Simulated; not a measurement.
# TiI2: what the electrons do

Space group P-3m1; the calculation finds a residual pressure of about −3 GPa at this fixed cell. It comes out metallic at this level (no spin, no Hubbard term), which in such compounds can be an artefact. The cell comes from a database of computed structures, not from a measurement.

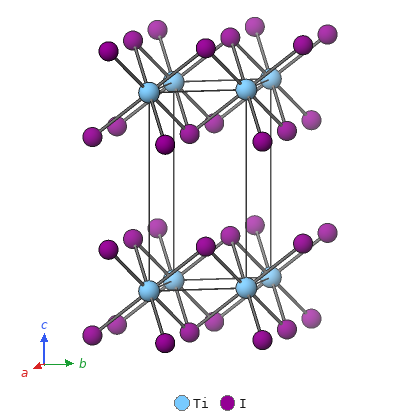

The conventional cell.

Input file:

```
crystal:
  lattice:
    - [3.8604399049, 0.0, 0.0]
    - [-1.9302199525, 3.3432390274, 0.0]
    - [0.0, 0.0, 7.617038]
  atoms:
    - { symbol: Ti, position: [0.0, 0.0, 0.0] }
    - { symbol: I, position: [0.33333333, 0.66666667, 0.231488] }
    - { symbol: I, position: [0.66666667, 0.33333333, 0.768512] }
basis:
  ecutwfc: 420
  fft_grid_basis: typed
kpoints:
  mp_grid: { grid: [9, 9, 4] }
hamiltonian:
  xc: pbesol
  pseudopotentials: { kind: paw }
scf:
  occupations: { method: gaussian, width: 0.05 }
output:
  forces: true
  stress: true
  eigenvalues: true
  bader: true
  write_density: true
  volumetric_format: npy
  elf: true
```

Command:

```sh
dft run input.yaml --threads 1 --pin off --max-ram 2560MiB --backend cpu --events-out ev --progress --plain --runs-dir out
```

The picture shows the conventional cell (a = 3.86 Å, b = 3.86 Å, c = 7.62 Å, α = 90.00°, β = 90.00°, γ = 120.00°).

Computed with DFT PBEsol, scalar-relativistic, plane waves, PAW.

Core electrons are frozen (PAW), so the maps are meaningful between the atoms, not at the nuclei.

Part 1: Bonding charge

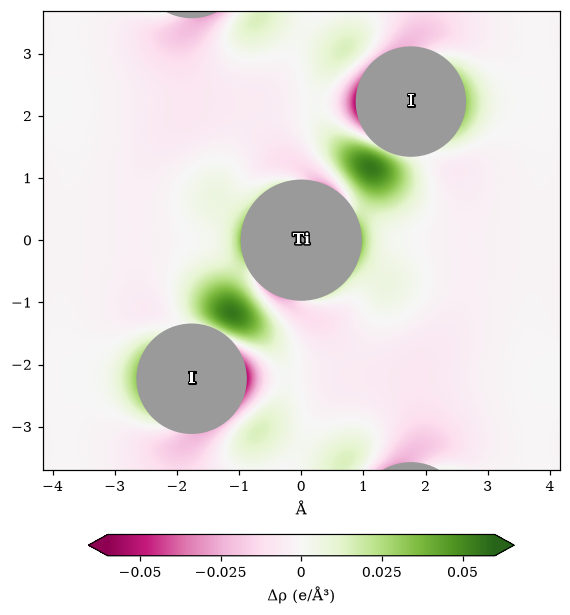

Bonding charge density, ρ(crystal) − Σ ρ(neutral atoms): a map on the (110) plane of the conventional cell, with grey discs over the atomic cores. Cores are masked to 1.0 Å (Ti) and 0.9 Å (I).

Read the map: where is density gained and where lost?

Answer. I–Ti (2.84 Å): Δρ is +0.04 e/Å³ at the midpoint.
- Over the whole cell, outside the masked cores, the largest gain, 0.05 e/Å³, lies 1.2 Å from an iodine nucleus and 1.6 Å from a titanium one, and the largest loss lies at the edge of the masked core of I.
- In all about 0.15 e an atom is rearranged against the free atoms.
- Bader charges: Ti +1.26 and I −0.63 e.

Part 2: States by energy

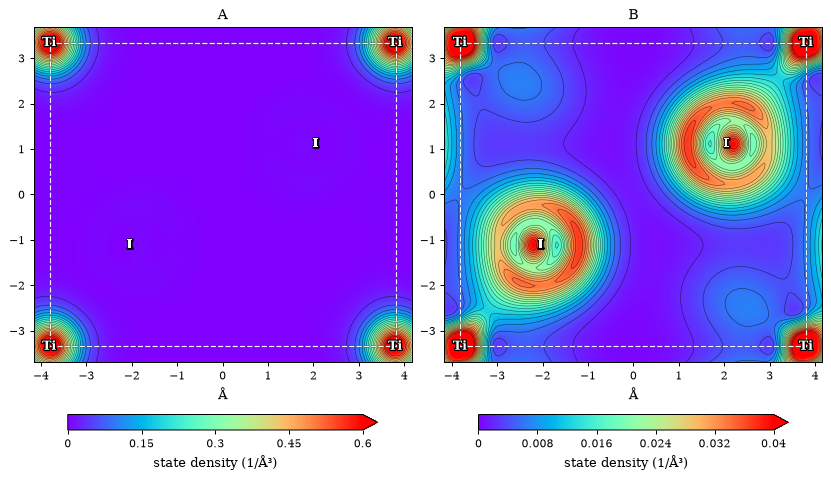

TiI2: densities of the states in two energy windows, on the (110) plane of the conventional cell.

Match the panels to the energy ranges (zero at the Fermi level): −6.4 to −2.0 eV and −0.9 to +2.0 eV.

Answer. Panel A: −0.9 to +2.0 eV, a separate group of bands that crosses the Fermi level, mainly Ti 3d (85 %) and I 5p (10 %).
Panel B: −6.4 to −2.0 eV, a separate group of bands, mainly I 5p (85 %) and Ti 3d (10 %).
The characters are Löwdin shares on a minimal set of atomic orbitals.

Part 3: Moving an atom

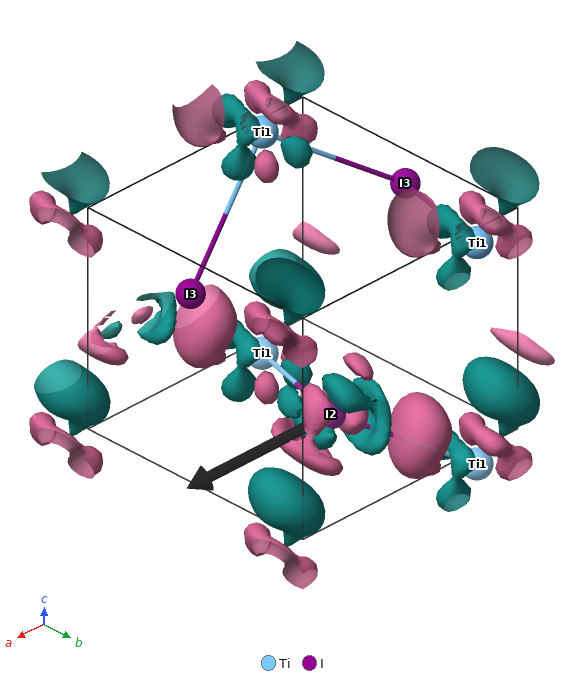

I2 was moved by 0.05 Å along [1 0 0] in the axes of the cell drawn (arrow, not to scale). Change of the density less the rigid motion of the neutral atom's own density: teal surfaces at +0.003 and pink ones at −0.003 e/Å³, in the cell of the calculation (origin moved) seen along [111].

Describe the electronic response.

Answer. About 0.02 e is rearranged in the cell. Outside the cores the largest gain, 0.007 e/Å³, lies 1.3 Å from a titanium nucleus and 1.5 Å from an iodine one, and the largest loss, 0.007 e/Å³, lies 1.3 Å from a titanium nucleus and 1.6 Å from an iodine one.

How much does the computed force on the atom change?

Answer. The force on it changes by 0.15 eV/Å along the move, against it: a stiffness of about 3 eV/Å² for this sublattice shift.

Part 4: Putting it together

Charge passes from Ti (Pauling electronegativity 1.54) to I (2.66), the direction that the scale predicts; the Bader charges fall short of whole formal charges, as they usually do.

Run times: 3 timed runs behind this (inputs of 3 atoms) took 19 to 98 s of wall time each, on one thread of Arm Neoverse N1. The hosts were shared with other jobs. The program was a development build.
